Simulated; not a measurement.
## Two runs on Ge

System: Ge (Cmcm, 2 atoms in the cell).
Method of run 1: Kohn-Sham DFT of a periodic cell, r2SCAN, built-in PAW, no spin polarisation.

The structure derives from a Materials Project entry. Text and figures count atoms from 1; the logs count them from 0 in places.

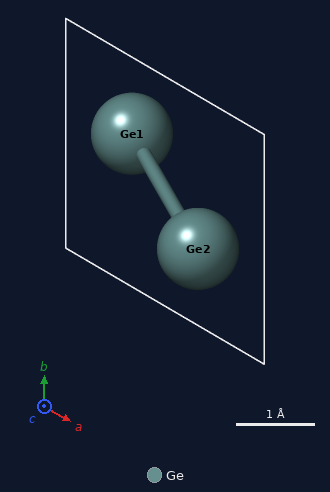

Figure 1. The structure (ball-and-stick view of the cell of the calculation, along the c axis; atoms are numbered from 1 in the order of the input). Near neighbours in the crystal (not all of them lie inside the picture): Ge has 12 Ge at 2.90 to 2.97 Å.

**The input, run 1**
```yaml
crystal:
  lattice:
    - [1.4780656917, -2.5772750611, 0.0]
    - [1.4780656917, 2.5772750611, 0.0]
    - [0.0, 0.0, 4.6958660032]
  atoms:
    - { symbol: Ge, position: [0.33344663, 0.66655337, 0.25] }
    - { symbol: Ge, position: [0.66655337, 0.33344663, 0.75] }
hamiltonian:
  xc: r2scan
  pseudopotentials: { kind: paw }
kpoints:
  mp_grid: { grid: [10, 10, 6] }
scf:
  occupations: { method: fermi_dirac, width: 0.05 }
output:
  forces: true
  stress: true
  eigenvalues: true
```

Command:
```bash
dft run input.yaml --threads 2 --pin off --max-ram 5632MiB --backend cpu --events-out ev --progress --plain --runs-dir out
```

Hardware: 2 threads of Arm Neoverse V1, 24 GiB of memory available, shared host.

**Output, shortened to warnings, some set-up lines, iterations and results (run 1)**
```
Basis set: ecut = 500 eV, 929 PW (Γ), exchange–correlation on 96×96×144 points (64 copies of the dense FFT grid, shifted against one another)
Symmetry: 8 space group operations
k-points: 124 of 600
Initial density: superposition of atomic densities (neutral atoms: chi_scale 0, normalization atom), corrected by the library's trained network
[...]
SCF iter   1: F=—  HF=-8604.637372 eV  |F-HF|=—  |Δ(HF+E_count)|=         —  Δρ=7.01e-3  dr2=5.62e-3  dr2_τ=9.50e-4  ethr=1.77e-3  ⟨swp⟩=5.2  Hψ=9185  notcnv=0
SCF iter   2: F=—  HF=-8604.653137 eV  |F-HF|=—  |Δ(HF+E_count)|=   1.58e-2  Δρ=2.53e-3  dr2=1.03e-3  dr2_τ=1.94e-5  ethr=2.01e-5  ⟨swp⟩=2.0  Hψ=5423  notcnv=0  defer=33
SCF iter   3: F=—  HF=-8604.654375 eV  |F-HF|=—  |Δ(HF+E_count)|=   1.24e-3  Δρ=1.37e-3  dr2=3.12e-4  dr2_τ=4.08e-6  ethr=3.67e-6  ⟨swp⟩=2.0  Hψ=2677  notcnv=0  defer=33
SCF iter   4: F=—  HF=-8604.654950 eV  |F-HF|=—  |Δ(HF+E_count)|=   5.75e-4  Δρ=7.47e-5  dr2=1.40e-6  dr2_τ=9.84e-9  ethr=1.12e-6  ⟨swp⟩=2.0  Hψ=2699  notcnv=0  defer=33
SCF iter   5: F=—  HF=-8604.654953 eV  |F-HF|=—  |Δ(HF+E_count)|=   2.95e-6  Δρ=1.03e-5  dr2=2.98e-8  dr2_τ=5.08e-10  ethr=5.00e-9  ⟨swp⟩=3.0  Hψ=3972  notcnv=0  defer=33
SCF iter   6: F=-8604.654953 eV  HF=-8604.654953 eV  |F-HF|=1.41e-9  |Δ(HF+E_count)|=   9.61e-8  Δρ=1.57e-6  dr2=7.12e-10  dr2_τ=2.66e-11  ethr=1.07e-10  ⟨swp⟩=2.9  Hψ=7959  …
SCF 1 converged in 6 iterations: F = -8604.654953 eV  dr2 = 7.12e-10
SCF converged after 6 iterations
Free energy (F): -8604.654953 eV
Harris-Foulkes:  -8604.654953 eV  (|F-HF|=1.41e-9)
Internal energy: -8604.645388 eV  (E = F + TS)
E sigma→0 (E₀):  -8604.650170 eV
Entropy (-TS):   -0.009565 eV (-4.783 meV/atom)
Fermi energy:    11.701991 eV
--- Per-component energies (eV) ---
  E_band       = -223.347062
  E_kinetic    = 220.965762
  E_local      = -4170.500469  (includes V_loc(G=0)·N_el)
  E_nonlocal   = 833.070788
  E_hartree    = 1829.448139
  E_xc         = -138.594049
  E_vxc        = -137.183583  (∫ρ·V_xc dr)
  E_paw        = -4060.535641  (= ΣΔE_a)
  E_vpaw       = -636.768388  (= ΣTr[D̂ρ^β])
  E_aug_tail   = 0.000037  (compensation charges beyond the density's cutoff)
  E_vtau       = 8.172946  (kinetic-family band-sum trace: ∫τ·v_τ [+ j·A + Jᵃ·Aᵃ] dr)
  E_ewald      = -3116.328422
  E_core_change = -2.171532  (= ΣΔE_core)
  E_smearing   = -0.009565  (= −TS)
  E_closure    = 0.000000  (closes the sum)
  Σ components = -8604.654953   (vs F -8604.654953, Δ=0.00e0)
--- Forces (eV/Å), atoms counted from 1 ---
  atom   1  Ge     0.00000000     0.00118119     0.00000000
  atom   2  Ge     0.00000000    -0.00118119     0.00000000
  max |Σ_I F_I| component: 0.00e0 eV/Å
--- Stress (GPa, compression-positive) ---
        2.558961       0.000000       0.000000
        0.000000       3.023182       0.000000
        0.000000       0.000000       5.828132
  P = ⅓ Tr σ = 3.8034 GPa (38.034 kbar)
```

Run 2 used a changed input.

**The two runs side by side**

| quantity | run 1 | run 2 |
| --- | --- | --- |
| outcome | converged | converged |
| free energy per atom (eV) | −4302.3275 | −4215.4225 |
| energy per atom, smearing taken to zero (eV) | −4302.3251 | −4215.4204 |
| gap on the mesh (eV) | 0.00 | 0.00 |
| pressure (GPa) | 3.80 | 0.37 |
| largest force (eV/Å) | 0.001 | 0.000 |
| SCF iterations | 6 | 6 |
| irreducible k-points | 124 | 124 |
| plane waves at Γ | 929 | 687 |
| wall time (shared host) | 4.7 s | 2.1 s |

What was changed in the input?

The change (lines with − go, lines with + come):
```diff
-  xc: r2scan
+  xc: lda
```

The total energies belong to different methods, so their difference says nothing on which is more stable or more accurate. The pressure goes from 3.80 to 0.37 GPa. The functional changes from r2SCAN to LDA. The number of SCF iterations is the same. The default cutoff goes from 500 to 420 eV with the change. The plane waves at Γ go from 929 to 687. On the same kind of shared host run 2 took about 0.44 times as long.

**Output, shortened to warnings, some set-up lines, iterations and results (run 2)**
```
Basis set: ecut = 420 eV, 687 PW (Γ)
Symmetry: 8 space group operations
k-points: 124 of 600
Initial density: superposition of atomic densities (neutral atoms: chi_scale 0, normalization atom), corrected by the library's trained network
[...]
SCF iter   1: F=—  HF=-8430.848349 eV  |F-HF|=—  |Δ(HF+E_count)|=         —  Δρ=5.51e-3  dr2=5.47e-3  ethr=1.77e-3  ⟨swp⟩=5.0  Hψ=9125  notcnv=0
SCF iter   2: F=—  HF=-8430.846030 eV  |F-HF|=—  |Δ(HF+E_count)|=   2.32e-3  Δρ=3.04e-3  dr2=2.53e-3  ethr=1.96e-5  ⟨swp⟩=2.6  Hψ=4949  notcnv=0
SCF iter   3: F=—  HF=-8430.845202 eV  |F-HF|=—  |Δ(HF+E_count)|=   8.28e-4  Δρ=8.86e-4  dr2=1.03e-4  ethr=9.02e-6  ⟨swp⟩=3.0  Hψ=3941  notcnv=0
SCF iter   4: F=—  HF=-8430.845071 eV  |F-HF|=—  |Δ(HF+E_count)|=   1.31e-4  Δρ=8.52e-5  dr2=9.44e-7  ethr=3.67e-7  ⟨swp⟩=2.0  Hψ=3688  notcnv=0
SCF iter   5: F=—  HF=-8430.845071 eV  |F-HF|=—  |Δ(HF+E_count)|=   7.65e-7  Δρ=1.43e-5  dr2=3.90e-8  ethr=3.37e-9  ⟨swp⟩=2.0  Hψ=3903  notcnv=0
SCF iter   6: F=-8430.845071 eV  HF=-8430.845071 eV  |F-HF|=5.82e-11  |Δ(HF+E_count)|=   6.24e-9  Δρ=9.14e-7  dr2=1.21e-10  ethr=1.39e-10  ⟨swp⟩=1.8  Hψ=7010  notcnv=0
SCF 1 converged in 6 iterations: F = -8430.845071 eV  dr2 = 1.21e-10
SCF converged after 6 iterations
Free energy (F): -8430.845071 eV
Harris-Foulkes:  -8430.845071 eV  (|F-HF|=5.82e-11)
Internal energy: -8430.836614 eV  (E = F + TS)
E sigma→0 (E₀):  -8430.840842 eV
Entropy (-TS):   -0.008457 eV (-4.228 meV/atom)
Fermi energy:    11.483074 eV
--- Per-component energies (eV) ---
  E_band       = -215.115539
  E_kinetic    = 223.144008
  E_local      = -4178.945370  (includes V_loc(G=0)·N_el)
  E_nonlocal   = 836.003114
  E_hartree    = 1827.865621
  E_xc         = -151.655269
  E_vxc        = -131.615666  (∫ρ·V_xc dr)
  E_paw        = -3874.737531  (= ΣΔE_a)
  E_vpaw       = -619.433737  (= ΣTr[D̂ρ^β])
  E_aug_tail   = 0.000583  (compensation charges beyond the density's cutoff)
  E_ewald      = -3116.328422
  E_core_change = 3.816652  (= ΣΔE_core)
  E_smearing   = -0.008457  (= −TS)
  E_closure    = -0.000000  (closes the sum)
  Σ components = -8430.845071   (vs F -8430.845071, Δ=0.00e0)
--- Forces (eV/Å), atoms counted from 1 ---
  atom   1  Ge     0.00000000    -0.00017383     0.00000000
  atom   2  Ge     0.00000000     0.00017383     0.00000000
  max |Σ_I F_I| component: 0.00e0 eV/Å
--- Stress (GPa, compression-positive) ---
       -0.588844       0.000000       0.000000
        0.000000      -0.333429       0.000000
        0.000000       0.000000       2.018214
  P = ⅓ Tr σ = 0.3653 GPa (3.653 kbar)
```
